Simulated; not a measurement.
Single-point calculation of Si₂₅C₂₄ (charge +1) (part 2 of 2)

Continued. System: Si₂₅C₂₄ (defect cell, 49 atoms in the cell, total charge +1). Method: DFT PBE, scalar-relativistic, plane waves, PAW, spin-polarised; cutoff 420 eV, 2×2×2 k-mesh, Gaussian smearing of 0.05 eV, collinear spins. The structure derives from an entry of the Crystallography Open Database.

Output, continued:
```
--- Forces (eV/Å), atoms counted from 1 ---
  atom   1  Si     0.00103802    -0.01144531     0.32619292
  atom   2  Si    -0.00288261     0.00502913     0.34234164
  atom   3  Si     0.01676003     0.00392451     0.31585673
  atom   4  Si    -0.01557799     0.00479078     0.31173942
  atom   5  Si    -0.00388908     0.23020545    -0.14912901
  atom   6  Si     0.00094988    -0.00343850    -0.43249528
  atom   7  Si    -0.20030413    -0.10933893    -0.15159691
  atom   8  Si     0.20282786    -0.11558293    -0.15187012
  atom   9  Si     0.00248957     0.00228460    -0.18587647
  atom  10  Si     0.00119467     0.22376248     0.14071611
  atom  11  Si     0.19917088    -0.11601830     0.14062481
  atom  12  Si    -0.18252227    -0.10712063     0.13371270
  atom  13  Si    -0.00064697     0.01399441     0.04614663
  atom  14  Si     0.00129484    -0.01851389     0.05897504
  atom  15  Si    -0.02746080     0.00449821     0.06324004
  atom  16  Si     0.02841534     0.00384125     0.06210813
  atom  17  Si     0.00079098     0.09700343     0.12136137
  atom  18  Si     0.00158388     0.01089292     0.25299154
  atom  19  Si    -0.07792173    -0.05468884     0.11810488
  atom  20  Si     0.07204374    -0.05160143     0.10948020
  atom  21  Si     0.00123611    -0.00208019    -0.34770501
  atom  22  Si    -0.00060541     0.07743844    -0.25272615
  atom  23  Si     0.06903496    -0.03860882    -0.26198169
  atom  24  Si    -0.06899417    -0.03791773    -0.26126810
  atom  25  C     -0.00268758     0.00631951    -0.04998571
  atom  26  C     -0.00428177     0.13051445    -0.04724650
  atom  27  C      0.11448641    -0.07190799    -0.05011870
  atom  28  C     -0.11381245    -0.06596653    -0.05031205
  atom  29  C     -0.00044886     0.02872777     0.12029696
  atom  30  C      0.00044645     0.00816730     0.12571819
  atom  31  C     -0.01895751    -0.01581665     0.12320055
  atom  32  C      0.01736100    -0.01501584     0.12040916
  atom  33  C     -0.00125212     0.01031498    -0.12132950
  atom  34  C      0.00075802     0.00188455    -0.09920113
  atom  35  C     -0.01028240    -0.00536986    -0.09571341
  atom  36  C      0.00969683    -0.00565146    -0.09733153
  atom  37  C      0.00565882    -0.02974609     0.08684152
  atom  38  C     -0.00580581     0.00187799     0.07235133
  atom  39  C      0.02747794     0.01094531     0.08436597
  atom  40  C     -0.02893157     0.01835961     0.08564794
  atom  41  C     -0.00172739     0.01409928    -0.23357679
  atom  42  C     -0.00131780    -0.00118812    -0.19728043
  atom  43  C     -0.01333850    -0.01066190    -0.23628023
  atom  44  C      0.01128598    -0.01128971    -0.23684623
  atom  45  C      0.00248090     0.00216777     0.19594877
  atom  46  C     -0.00355507     0.04857979     0.19517919
  atom  47  C      0.04231431    -0.02973396     0.19323218
  atom  48  C     -0.04113043    -0.02502039     0.19169402
  atom  49  Si    -0.00246090    -0.00589413    -0.42859559
  max |Σ_I F_I| component: 1.14e-5 eV/Å
--- Band table (eV; the first three rows and the last of 16) ---
  k-point 0 ↑: bands = ["-6.5712", "-5.1857", "-5.0993", "-3.9363", "-3.5898", "-3.1217", "-3.1177", "-2.9001", "-2.1755", "-2.0306", "-2.0248", "-1.9723", "-1.9495", "-1.8028", "-1.7533", "-1.5562", "-1.5555", "-1.5055", "-1.0831", "-1.0611", "-0.9788", "-0.5496", "-0.5339", "-0.5316", "0.0912", "0.8995", "0.9070", "1.0189", "1.2392", "1.3886", "1.5014", "1.8533", "2.1051", "2.1447", "2.2757", "2.3430", "2.3816", "2.4898", "2.5081", "2.8727", "3.0527", "3.0581", "3.2679", "3.4067", "3.5737", "4.6409", "4.8262", "5.1867", "5.3591", "5.6938", "5.7546", "5.8311", "5.8632", "5.9439", "6.1047", "6.2227", "6.3662", "6.4294", "6.5273", "6.7540", "6.8348", "6.8382", "6.9235", "7.0442", "7.1517", "7.1691", "7.3724", "7.4332", "7.5192", "7.5418", "7.6443", "7.7553", "7.9240", "7.9268", "8.0123", "8.1176", "8.1714", "8.2564", "8.2885", "8.3283", "8.3507", "8.3688", "8.8265", "8.8351", "8.8846", "8.8947", "8.9250", "8.9332", "8.9597", "9.3265", "9.3345", "9.6003", "9.6078", "9.8449", "10.0700", "10.1323", "10.1393", "11.1253", "11.1449", "11.1876", "11.8303", "11.8455", "12.3874", "12.8144", "12.8198", "12.9886", "13.3442", "13.5543", "13.8041", "14.1626", "14.2400", "14.2493", "14.3734", "14.4304", "14.4983", "14.6813", "14.8106", "14.8236", "15.0895", "15.1572", "15.2464", "15.4146", "15.4679", "15.5295", "15.5535", "15.6779", "16.0146", "16.1401", "16.2452", "16.3063", "16.3529", "16.4206", "16.4924", "16.5644", "16.7537", "16.7583", "16.9756", "16.9823", "17.0226", "17.1553", "17.2729", "17.2836", "17.3650", "17.3867", "17.4653", "17.4836", "17.6381"]
  k-point 1 ↑: bands = ["-6.5697", "-5.3451", "-4.7062", "-4.4537", "-3.1631", "-3.1216", "-3.1178", "-2.8416", "-2.3517", "-2.0785", "-2.0304", "-2.0163", "-1.9335", "-1.8152", "-1.7831", "-1.5641", "-1.5422", "-1.4584", "-1.0724", "-1.0678", "-1.0264", "-0.5718", "-0.5417", "-0.4950", "0.1358", "0.9024", "0.9146", "1.1456", "1.4396", "1.5501", "1.6305", "1.8152", "1.9361", "2.1045", "2.1175", "2.1404", "2.2238", "2.3572", "2.4956", "2.8482", "2.9039", "3.0600", "3.2662", "3.2904", "4.5916", "4.7071", "5.0710", "5.1099", "5.3963", "5.4474", "5.4907", "5.6588", "5.7261", "5.8484", "6.0392", "6.2875", "6.4257", "6.5218", "6.5461", "6.7132", "6.7911", "6.8604", "6.8976", "6.9332", "7.0134", "7.0839", "7.3039", "7.5433", "7.6199", "7.6551", "7.6790", "7.8360", "7.9284", "7.9928", "8.0595", "8.1217", "8.1379", "8.2437", "8.3069", "8.3547", "8.3552", "8.6790", "8.8064", "8.8150", "8.8993", "8.9149", "8.9401", "8.9774", "8.9812", "9.2899", "9.2980", "9.3487", "9.6238", "9.6310", "10.1252", "10.1278", "10.1347", "11.1271", "11.1659", "11.2015", "11.8368", "11.8555", "12.4404", "12.8073", "12.8148", "13.0277", "13.4450", "13.6683", "13.7007", "14.0012", "14.1807", "14.2663", "14.3492", "14.4002", "14.5105", "14.7430", "14.7623", "14.8178", "15.1359", "15.1382", "15.1911", "15.4069", "15.4862", "15.6614", "15.6622", "15.7361", "15.8584", "16.0257", "16.0841", "16.2950", "16.4317", "16.5190", "16.5488", "16.5810", "16.7333", "16.7382", "16.9284", "16.9334", "16.9539", "16.9858", "17.3281", "17.3805", "17.4055", "17.4163", "17.4406", "17.5565", "17.5954"]
  k-point 2 ↑: bands = ["-5.9382", "-5.0271", "-4.1597", "-4.1145", "-4.0761", "-3.9676", "-3.3752", "-3.3369", "-2.8474", "-2.7963", "-2.5772", "-2.5343", "-2.3669", "-2.3546", "-1.8930", "-1.8803", "-1.6501", "-1.6467", "-1.1854", "-1.1469", "-0.9001", "-0.8468", "-0.2649", "-0.2562", "1.0834", "1.6516", "1.9968", "2.0422", "2.3547", "2.4804", "2.5262", "2.7327", "2.9291", "2.9520", "3.1519", "3.3681", "3.4023", "3.6253", "3.6810", "3.7327", "3.7970", "3.9012", "3.9696", "4.1855", "4.5320", "4.7177", "4.7183", "4.8306", "4.9246", "4.9604", "5.1664", "5.2348", "5.2409", "5.2746", "5.2864", "5.3345", "5.6235", "5.6799", "5.8047", "5.8917", "5.9756", "6.0733", "6.0914", "6.0970", "6.1625", "6.2460", "6.4543", "6.4865", "6.6569", "6.8752", "6.9134", "6.9592", "7.3566", "7.3595", "7.4423", "7.5431", "7.6883", "7.6893", "7.7193", "7.7382", "7.8252", "7.8805", "8.1393", "8.1978", "8.2160", "8.2855", "8.3760", "8.3815", "8.4515", "8.5019", "8.8025", "8.8073", "9.2500", "9.2568", "9.5298", "9.5318", "10.8822", "12.3167", "12.7777", "12.8796", "12.9781", "13.3488", "13.6174", "13.6405", "13.9819", "14.0607", "14.1473", "14.2519", "14.4657", "14.4823", "14.5080", "14.5369", "14.9206", "15.0976", "15.1186", "15.3953", "15.6336", "15.7182", "15.7362", "15.8409", "16.1008", "16.2015", "16.2669", "16.3406", "16.4710", "16.5537", "16.7019", "16.7128", "16.8080", "16.8894", "16.9851", "17.0602", "17.2143", "17.2771", "17.3619", "17.3760", "17.5074", "17.6075", "17.6766", "17.7934", "17.9708", "18.0741", "18.0870", "18.2422", "18.2770", "18.4101", "18.4543"]
  k-point 7 ↓: bands = ["-5.8907", "-4.9886", "-4.2482", "-4.2104", "-3.8856", "-3.7752", "-3.3962", "-3.3524", "-3.0955", "-2.9827", "-2.3339", "-2.3274", "-2.2842", "-2.2523", "-2.0304", "-1.9875", "-1.5370", "-1.4779", "-1.2688", "-1.2640", "-0.9593", "-0.9097", "-0.2547", "-0.2368", "1.1574", "1.7641", "2.0230", "2.2060", "2.3877", "2.4952", "2.5780", "2.7730", "2.9742", "3.0104", "3.1198", "3.2336", "3.3219", "3.3405", "3.4425", "3.7787", "3.9434", "4.0932", "4.1087", "4.2362", "4.5519", "4.6788", "4.7170", "4.7267", "4.9450", "5.0373", "5.1014", "5.1809", "5.3156", "5.3966", "5.5071", "5.5463", "5.5983", "5.6225", "5.7836", "5.8235", "5.9916", "6.0011", "6.0555", "6.1604", "6.3918", "6.4511", "6.4652", "6.6062", "6.7779", "6.7967", "6.8424", "6.9686", "7.1365", "7.1857", "7.3767", "7.4914", "7.5114", "7.5735", "7.6460", "7.6599", "7.8783", "7.9771", "8.2219", "8.2885", "8.3479", "8.3839", "8.3874", "8.4292", "8.4599", "8.4922", "8.8476", "8.8764", "9.1814", "9.2027", "9.5092", "9.5131", "10.9084", "12.4475", "12.8860", "12.9594", "13.0851", "13.4083", "13.6890", "13.7194", "14.0284", "14.0815", "14.2218", "14.2967", "14.4260", "14.4566", "14.5211", "14.5634", "14.8833", "15.1545", "15.2539", "15.3545", "15.5314", "15.6385", "15.8458", "15.8933", "16.0586", "16.0961", "16.1273", "16.2181", "16.3977", "16.5308", "16.6944", "16.8865", "16.9556", "17.0468", "17.0800", "17.0972", "17.1672", "17.2289", "17.3033", "17.4589", "17.5422", "17.7160", "17.8114", "18.0211", "18.0581", "18.1735", "18.1905", "18.2571", "18.3601", "18.4019", "18.5097"]
--- Löwdin populations: 49 sites ---
  site symbol       q [e]    m [muB]
     0     Si      2.9151     0.0165
     1     Si      2.9116     0.0188
     2     Si      2.9148     0.0167
     3     Si      2.9149     0.0166
     4     Si      2.9159     0.0014
     5     Si      2.9144     0.0030
     6     Si      2.9158     0.0014
     7     Si      2.9159     0.0014
     8     Si      2.8844     0.0003
     9     Si      2.9305    -0.0002
    10     Si      2.9304    -0.0003
    11     Si      2.9308    -0.0003
    12     Si      2.9135     0.0031
    13     Si      2.9143     0.0029
    14     Si      2.9145     0.0028
    15     Si      2.9145     0.0028
    16     Si      2.9324     0.0352
    17     Si      2.9601     0.0603
    18     Si      2.9320     0.0361
    19     Si      2.9319     0.0360
    20     Si      2.9041     0.0002
    21     Si      2.9012     0.0001
    22     Si      2.9008     0.0001
    23     Si      2.9008     0.0001
    24      C      4.9948     0.0145
    25      C      4.9174     0.0193
    26      C      4.9181     0.0187
    27      C      4.9181     0.0191
    28      C      4.9932     0.0006
    29      C      4.9950     0.0012
    30      C      4.9928     0.0009
    31      C      4.9928     0.0009
    32      C      4.9869     0.0036
    33      C      4.9805     0.0032
    34      C      4.9869     0.0031
    35      C      4.9869     0.0030
    36      C      4.9622     0.0008
    37      C      5.0221     0.0006
    38      C      4.9617     0.0008
    39      C      4.9618     0.0007
    40      C      4.9912     0.0067
    41      C      4.9813     0.0043
    42      C      4.9915     0.0059
    43      C      4.9916     0.0058
    44      C      4.9856     0.0005
    45      C      4.9781     0.0005
    46      C      4.9782     0.0009
    47      C      4.9782     0.0009
    48     Si      3.2896     0.0487
  spilling = 0.011534 (of n_electrons = 195.000000)
--- Bader charges: 49 sites ---
  site symbol  charge [e]  shift [e]    m [muB]
     0     Si      2.8018     0.0157     0.0077
     1     Si      2.8018     0.0160     0.0090
     2     Si      2.8019     0.0157     0.0077
     3     Si      2.8018     0.0157     0.0077
     4     Si      2.8010     0.0159     0.0008
     5     Si      2.7981     0.0158     0.0013
     6     Si      2.8008     0.0159     0.0007
     7     Si      2.8008     0.0159     0.0007
     8     Si      2.8279     0.0170     0.0000
     9     Si      2.7202     0.0182     0.0000
    10     Si      2.7203     0.0181     0.0000
    11     Si      2.7199     0.0181     0.0000
    12     Si      2.8012     0.0151     0.0015
    13     Si      2.8011     0.0151     0.0015
    14     Si      2.8005     0.0151     0.0014
    15     Si      2.8005     0.0151     0.0014
    16     Si      2.6910     0.0157     0.0227
    17     Si      2.7223     0.0150     0.0341
    18     Si      2.6908     0.0157     0.0229
    19     Si      2.6913     0.0157     0.0229
    20     Si      2.8060     0.0147     0.0002
    21     Si      2.8130     0.0163     0.0001
    22     Si      2.8123     0.0159     0.0001
    23     Si      2.8123     0.0159     0.0001
    24      C     -2.8533     0.0159     0.0362
    25      C     -2.8840     0.0196     0.0504
    26      C     -2.8830     0.0196     0.0514
    27      C     -2.8829     0.0196     0.0514
    28      C     -2.7824     0.0160     0.0013
    29      C     -2.7840     0.0164     0.0016
    30      C     -2.7808     0.0156     0.0015
    31      C     -2.7810     0.0156     0.0015
    32      C     -2.7944     0.0155     0.0055
    33      C     -2.7886     0.0151     0.0065
    34      C     -2.7932     0.0155     0.0054
    35      C     -2.7933     0.0155     0.0055
    36      C     -2.7446     0.0156     0.0026
    37      C     -2.8045     0.0170     0.0048
    38      C     -2.7442     0.0156     0.0025
    39      C     -2.7444     0.0156     0.0024
    40      C     -2.8201     0.0155     0.0228
    41      C     -2.8281     0.0167     0.0234
    42      C     -2.8196     0.0155     0.0231
    43      C     -2.8197     0.0155     0.0231
    44      C     -2.7875     0.0159     0.0007
    45      C     -2.7876     0.0163     0.0009
    46      C     -2.7874     0.0163     0.0013
    47      C     -2.7873     0.0163     0.0013
    48     Si      1.6376     0.0092     0.0246
  estimated error of the sums over rays = 6.5e-4 e
```

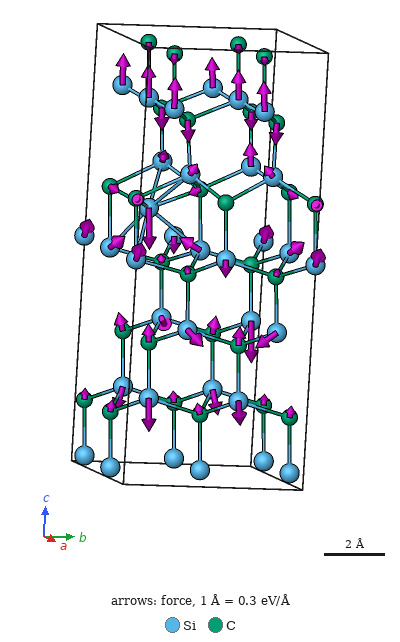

Figure 1. Forces on the atoms as pink arrows (ball-and-stick view of the cell of the calculation, seen slightly off an axis). The largest act on Si6, Si49 (0.43 eV/Å); Si21 (0.35 eV/Å); Si2 (0.34 eV/Å); Si1 (0.33 eV/Å), among others. Atoms are counted from 1 in the order of the input and aren't labelled in the picture. 

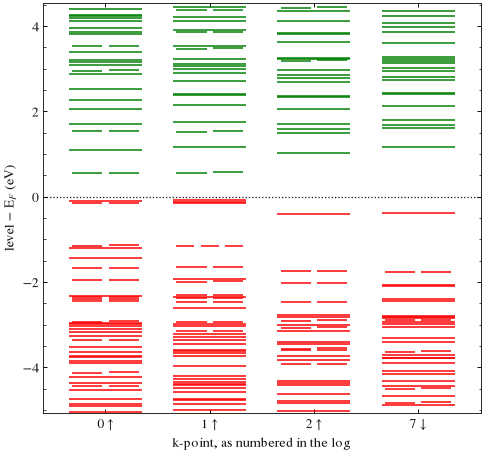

Figure 2. Kohn–Sham levels near the Fermi level (dotted) at the few k-points that the log prints; levels within 0.02 eV of each other stand side by side. The system is metallic on the full mesh.

Key numbers:

- outcome: converged
- electrons treated: 195
- free energy: −21929.0327 eV
- Fermi energy: 11.284 eV
- gap on the k-point mesh: none (metallic)
- net moment of the cell: 0.50 μB
- integrated absolute moment: 0.53 μB
- largest force (length of the vector): 0.433 eV/Å
- wall time: 3.9 min (CPU time 16 min)
- peak memory: 2.4 GiB

Notes:

The cell is charged and computed with a neutralising background, so its energy and pressure depend on the cell and aren't those of a real crystal. The k-point mesh may be coarse for a cell of this size, so the results may not be converged.

Hardware: 4 threads of Arm Neoverse V1. The host was shared with other jobs. The program was a development build.
